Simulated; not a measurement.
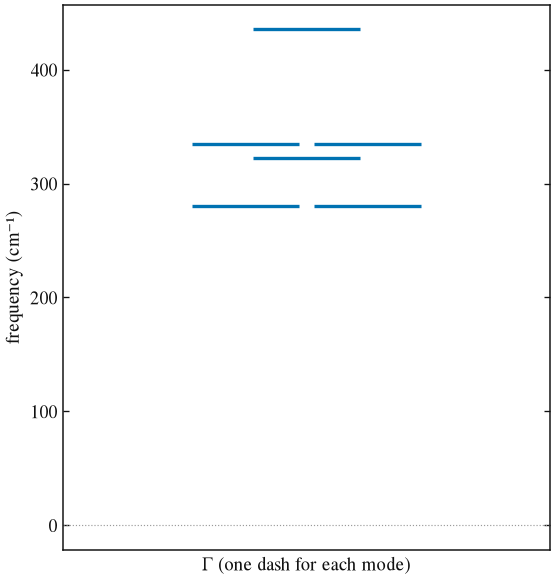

The figure shows the zone-centre optical phonon frequencies (the three acoustic modes are left out) for Si₂Mo, space group I4/mmm (No. 139).

The given structure:
```yaml
crystal:
  lattice:
    - [-1.59502, 1.59502, 3.91247]
    - [1.59502, -1.59502, 3.91247]
    - [1.59502, 1.59502, -3.91247]
  atoms:
    - { symbol: Si, position: [0.33465, 0.33465, 0.00000] }
    - { symbol: Si, position: [0.66535, 0.66535, 0.00000] }
    - { symbol: Mo, position: [0.00000, 0.00000, 0.00000] }
```

Method: harmonic phonon frequencies at the zone centre with atoms at rest in the given cell, without the long-range term of polar modes, the three translations left out, imaginary frequencies are negative; plane waves with PAW datasets, Γ-centred k mesh. Level: PBE, no spin polarisation.

- wave cutoff: 420 eV
- k mesh: 18×18×18
- occupations: Fermi–Dirac
- smearing width: 0.15 eV
- pressure: 5 GPa
- phonon method: linear response

**Are there unstable modes?**

No frequency is imaginary, so the structure is stable to these displacements (zone-boundary modes weren't tested here).

**What is the highest frequency?**

The highest mode lies at 435.3 cm⁻¹.

**List the optical modes with their degeneracies.**

280.0 (×2), 322.7, 334.6 (×2), 435.3 cm⁻¹.

Caveats: metal sensitive to the k mesh.

Timing: the PBE phonon run behind this took 3.5 min of wall time on one thread of Intel Xeon Platinum 8488C (Sapphire Rapids), with a peak memory of 1.8 GiB. The command was `dft run input.yaml --threads 1 --pin off --max-ram 3072MiB --backend cpu --events-out ev --progress --plain --runs-dir out`. The host was shared with other jobs. The program was a development build.
